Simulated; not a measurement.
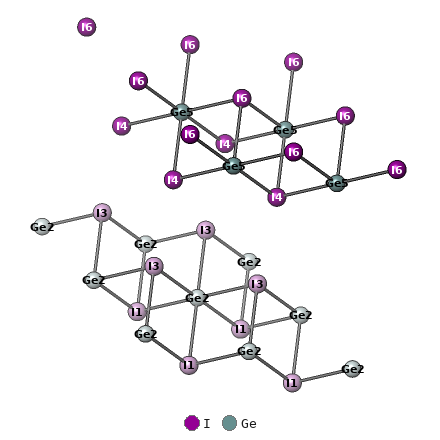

The system is a bilayer of two GeI₂ sheets (1T type) (6 atoms in the cell); the picture shows the structure at the first grid point; the lower layer is drawn fainter. The upper layer of a bilayer is slid over the lower one; relaxed at each slide: the heights of all atoms; the origin of the map has I4 above I3. Places are given modulo a cell vector. The map is drawn in real space over the plane of the slide. Grid: 6 × 6 points; 9 points were computed and 21 follow by symmetry. At 6 points there is no value. All energies are given in meV/Å² relative to the lowest grid point. Method: DFT PBE+D3(BJ), scalar-relativistic, plane waves, PAW. Settings: cutoff 420 eV, k-mesh 9×9×1, gaussian smearing 0.05 eV, no spin polarisation.

Its coordinates:

```xyz
6
Lattice="4.2156 0.0000 0.0000 -2.1078 3.6508 0.0000 0.0000 0.0000 24.5462" Properties=species:S:1:pos:R:3 pbc="T T T"
I     2.1078    1.2169    4.5000
Ge    0.0000    0.0000    6.2600
I     0.0000    2.4339    8.0204
I     0.0000    2.4339   12.0739
Ge   -2.1078    1.2169   13.8343
I    -2.1078    3.6508   15.5943
```

Range: slide of the upper layer along the first cell vector from 0.000 to 0.833; slide of the upper layer along the second cell vector from 0.000 to 0.833.

What will the energy surface look like?

Answer. The lowest grid point is at (2/6, 4/6) of the cell vectors. The highest grid point, (0/6, 0/6) of the cell vectors, lies 4.44 meV/Å² above the lowest. Facing atoms of the upper layer at the lowest point: I above I of a deeper plane, the Ge behind them above Ge; at the highest: I above I, the Ge behind them above I. The relaxed distance between the facing planes is 3.35 Å at the lowest and 4.05 Å at the highest point.

```
second ↓, first →   0/6   1/6   2/6   3/6   4/6   5/6
              5/6  4.01  3.03  1.14  1.14  3.03  4.01
              4/6  2.56  1.14  0.00  1.14  2.56  3.05
              3/6  1.15  1.14  1.14  1.15     –     –
              2/6  2.56  3.03  2.56     –  0.33     –
              1/6  4.01  4.01  3.05     –     –  3.05
              0/6  4.44  4.01  2.56  1.15  2.56  4.01
```

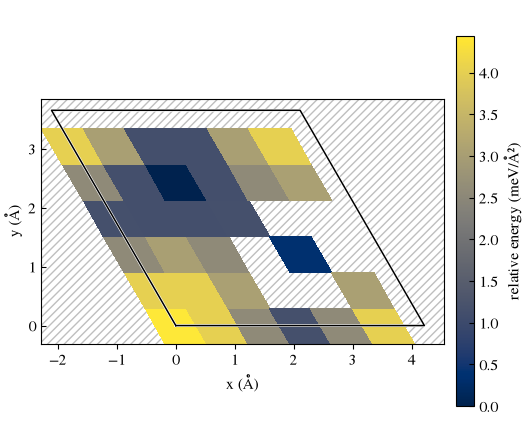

Drawn: one coloured cell a grid point, the outline of one cell of the plane, hatched blanks where no value was computed.

Each point was launched as `dft run input.yaml --threads 1 --pin off --max-ram 3072MiB --backend cpu --events-out ev --progress --plain --runs-dir out`. The whole map (9 points run) took 38 min on 1 thread of Arm Neoverse V2, with other jobs on the host.
